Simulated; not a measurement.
Take the following structure.

```cif
data_structure
_symmetry_space_group_name_H-M 'P 1'
_symmetry_Int_Tables_number 1
_cell_length_a 2.9570
_cell_length_b 2.9570
_cell_length_c 4.0600
_cell_angle_alpha 90.000
_cell_angle_beta 90.000
_cell_angle_gamma 90.000
_cell_volume 35.50
loop_
_atom_site_label
_atom_site_type_symbol
_atom_site_fract_x
_atom_site_fract_y
_atom_site_fract_z
_atom_site_occupancy
W1 W 0.00000 0.00000 0.00000 1
W2 W 0.50000 0.50000 0.50000 1
```

Q: What would you see if this were drawn?

A: The element is tungsten. Space group: I4/mmm (No. 139). Lattice: body-centred tetragonal. The cell holds two atoms. Each W has twelve W in a cuboctahedral arrangement at 2.91 to 2.96 Å. The bonds build a three-dimensional framework.

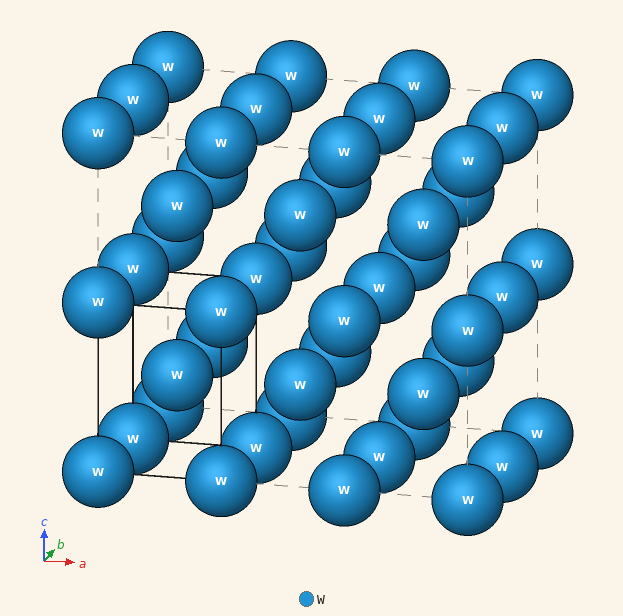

The image is a spheres-only drawing of a crystal, viewed slightly off an axis. A block of 3×2×2 cells is shown, with one conventional unit cell in solid outline. Colours: tungsten blue.

Starting structure: a structure as deposited in the Crystallography Open Database. The cell was then strained or its atoms displaced on purpose. An electronic-structure calculation with the program was run on it.

At this level of theory the cell isn't at rest (stretched, at -19 GPa), so its distances can differ from those at equilibrium, the more so the softer the solid.

The PBE single point behind this took 4 s of wall time on one thread of Intel Xeon 6975P-C (Granite Rapids), with a peak memory of 0.45 GiB. The command was `dft run input.yaml --threads 1 --pin off --max-ram 2560MiB --backend cpu --events-out ev --progress --plain --runs-dir out`. The host was shared, and the program was a development build.
